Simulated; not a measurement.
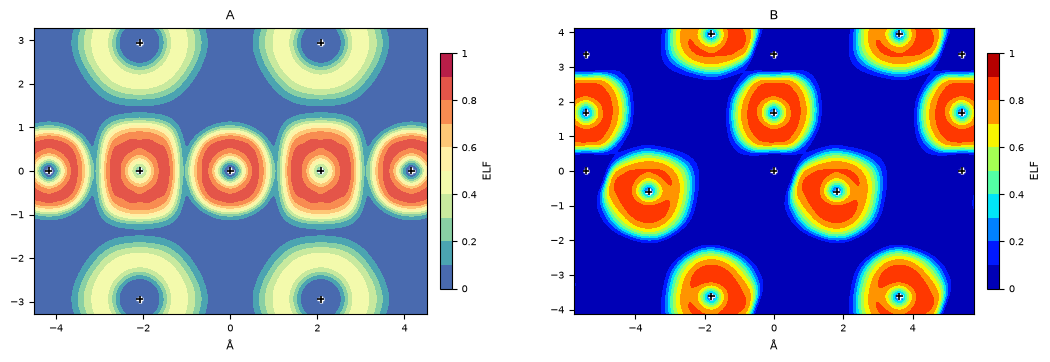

The ELF of 2 systems, each on a plane through atoms (crosses mark nuclei in the plane).

Method: DFT r2SCAN, scalar-relativistic, plane waves, PAW.

System 1: Al₂O₃, the (010) plane of the conventional cell. Space group C2/m; a structure from a database of computed crystals, not necessarily the ambient phase; changed on purpose from its base cell (strain -0.0375 x Voigt [1, -1, 0, 0, 0, 0], atoms carried along); not relaxed (largest force 0.6 eV/Å); computed pressure about −5 GPa in this cell.

```xyz
10
Lattice="0.0000 5.4224 0.0000 -2.9043 0.0000 0.0000 0.0000 0.0000 7.5746" Properties=species:S:1:pos:R:3 pbc="T T T"
Al    0.0000    0.0000    2.1054
Al   -1.4522    2.7112    2.1054
Al    0.0000    0.0000    5.4693
Al   -1.4522    2.7112    5.4693
O     0.0000    1.8075    1.5108
O    -1.4522    4.5187    1.5108
O    -1.4522    0.9038    6.0639
O     0.0000    3.6150    6.0639
O     0.0000    0.0000    3.7873
O    -1.4522    2.7112    3.7873
```

System 2: ZrPbO₃, the (110) plane of the conventional cell. Space group Pm-3m; a cell that goes back to a database of computed crystals (as listed there, or changed since), not necessarily the ambient phase.

```
Zr Pb O
1.0
     4.15955    0.00000    0.00000
     0.00000    4.15955    0.00000
     0.00000    0.00000    4.15955
Zr Pb O
1 1 3
Direct
  0.00000 0.00000 0.00000
  0.50000 0.50000 0.50000
  0.50000 0.00000 0.00000
  0.00000 0.00000 0.50000
  0.00000 0.50000 0.00000
```

Which map belongs to which system?

Answer. Panel A is system 2, ZrPbO₃: the plane holds Zr, Pb and O. Zr–O (2.08 Å): the ELF peaks at about 0.85 in the valence shell of O, 0.6 Å from its nucleus, and drops to about 0.20 between the two atoms (no localised pair shows between them). Panel B is system 1, Al₂O₃: the plane holds Al and O. Al–O (1.68 Å): the ELF peaks at about 0.85 in the valence shell of O, 0.7 Å from its nucleus, and is about 0.80 at the midpoint.

Wall-clock times with 5 atoms in the input: r2SCAN single point, 16 s on one thread of virtual AMD Turin (Zen 5); r2SCAN cell relaxation, 28 s on one thread of Arm Neoverse V2. Launch command: `dft run input.yaml --threads 1 --pin off --max-ram 2560MiB --backend cpu --events-out ev --progress --plain --runs-dir out`. Each time covers all that its run computed. The hosts were shared with other jobs. The program was a development build.
